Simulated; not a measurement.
System: PbO, space group P4/nmm, 4 atoms in the cell; a = 3.990 Å, c = 5.010 Å (tetragonal axes). The share of short-range exact exchange is varied in a hybrid of HSE form (ω = 0.2 Å⁻¹). Computed with an electronic-structure code: built-in PAW, no spin polarisation, no spin-orbit coupling, 4×4×3 k mesh, 420 eV cutoff, Fermi-Dirac smearing of 0.05 eV.

At 25 % the lowest conduction levels at the points plotted lie 1.82 eV (M), 3.31 eV (Γ) and 4.25 eV (X) above the valence top at Γ.

How does each level move from 5 % to 50 %?

M rises by 1.28 eV, Γ rises by 1.68 eV and X rises by 1.60 eV. Straight lines have slopes of +0.29 at M, +0.37 at Γ and +0.36 at X (eV for each 10 % of exact exchange). The lowest is the one at M, over the whole range, so among these points the gap stays indirect.

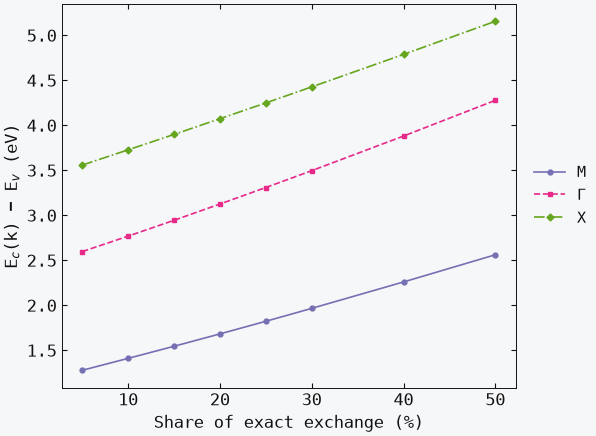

Lowest conduction level at each named k point, counted from the valence-band top at Γ.

| exact exchange | M (eV) | Γ (eV) | X (eV) |
| --- | --- | --- | --- |
| 5 % | 1.28 | 2.60 | 3.56 |
| 10 % | 1.41 | 2.77 | 3.73 |
| 15 % | 1.54 | 2.94 | 3.90 |
| 20 % | 1.68 | 3.13 | 4.07 |
| 25 % | 1.82 | 3.31 | 4.25 |
| 30 % | 1.97 | 3.50 | 4.43 |
| 40 % | 2.26 | 3.88 | 4.79 |
| 50 % | 2.56 | 4.28 | 5.16 |

Spin-orbit coupling is left out, which matters for Pb. The k mesh is thin for exact exchange. The PAW data sets were made with another functional. So large a share of exact exchange usually overstates gaps. A mesh with an odd division misses points of the zone boundary, where a smaller gap can lie.

Cost: 8 timed runs behind this (inputs of 4 atoms) took 9 to 21 s of wall time each (median 14 s), on 2 threads of AMD EPYC 9R45 (Zen 5) or Intel Xeon 6975P-C (Granite Rapids). Launch command: `dft run input.yaml --threads 2 --pin off --max-ram 5632MiB --backend cpu --events-out ev --progress --plain --runs-dir out`. The hosts were shared, and the program was a development build.
